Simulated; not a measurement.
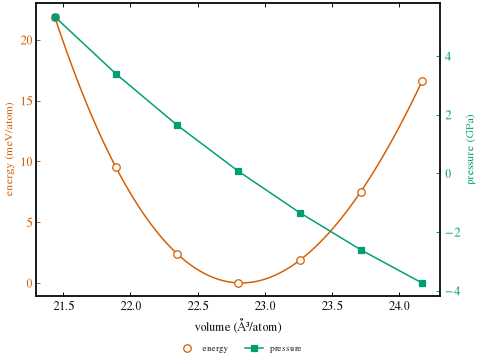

The figure shows the energy and pressure against volume for AlGaAs₂, space group R3m (No. 160).

Cell as given: a = 6.943 Å, b = 6.943 Å, c = 6.943 Å, α = 33.58°, β = 33.58°, γ = 33.58°; 4 atoms.

Computed with an electronic-structure code: plane-wave DFT, no spin polarisation; energies at scaled volumes of the given cell, shape and fractions fixed, counted from the fit's minimum, third-order Birch-Murnaghan fit. Level: r2SCAN.

```json
{"setting": "k mesh", "value": "8×8×8"}
{"setting": "occupations", "value": "Fermi–Dirac"}
{"setting": "smearing width", "value": "0.05 eV"}
{"setting": "potentials", "value": "built-in PAW"}
{"setting": "wave cutoff", "value": "500 eV"}
{"setting": "density cutoff", "value": "2000 eV"}
```

Tabulate the plotted points.

```
volume (Å³/atom)  energy (meV/atom)  pressure (GPa)
           21.44              21.90            5.34
           21.89               9.52            3.39
           22.35               2.40            1.64
           22.80               0.00            0.07
           23.26               1.85           -1.34
           23.72               7.51           -2.61
           24.17              16.58           -3.74
```

Caveats: the atomic fractions, and in a volume scan the shape, are frozen while scaling, which makes layered, chain and framework solids too stiff.

Run time: the r2SCAN equation of state behind this (4 atoms in its input) needed 4.3 min on 2 threads of AMD EPYC 7R43 (Zen 3). The host was shared with other jobs. The program was a development build.
